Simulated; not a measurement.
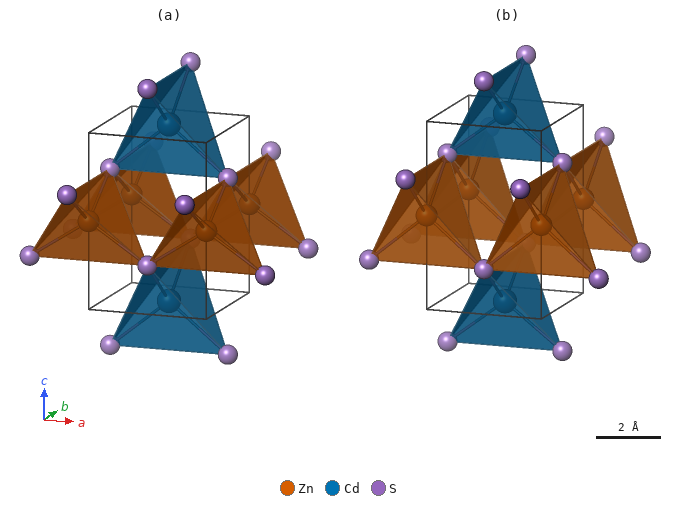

Left: a symmetric starting cell of ZnCdS₂. Right: the same structure after one change, at the same scale. Style: polyhedral. Shown: the cell of the calculation, slightly off an axis.

All numbers below come from an electronic-structure code, DFT PBE, scalar-relativistic, plane waves, PAW. Settings: plane-wave cutoff 420 eV; k-point mesh 8 × 8 × 6; occupations gaussian; smearing width 0.02 eV; no spin polarisation.

Which change leads from the left to the right?

The cell is strained by +6.5 % along c and −2.5 % across it (volume +1.2 %) and the S atoms are displaced by 0.23 Å relative to the cell. No relaxation follows. The starting cell wasn't computed here and needn't be at equilibrium, so pressure and forces aren't due to the change alone.

And its effect?

The pressure is 2.7 GPa (not all of it need come from the change, since the unchanged cell can be under pressure at this level too). The principal stresses (compression positive) are −0.2 GPa along c and 4.2 GPa across it. The largest forces, 2.3 eV/Å, act on 2 S atoms of the calculation's cell. The forces point straight back along the displacements (cosine −1.00). Some distances before and after: S–Zn 2.355 → 2.497 Å, Cd–S 2.531 → 2.417 Å. The space group stays P-4m2 (No. 115).

Timing: the PBE single point behind this (4 atoms in its input) took 25 s of wall time on one thread (processor not recorded). The command was `dft run input.yaml --threads 1 --pin off --max-ram 1331MiB --backend cpu --events-out ev --progress --plain --runs-dir out`. The program was a development build.
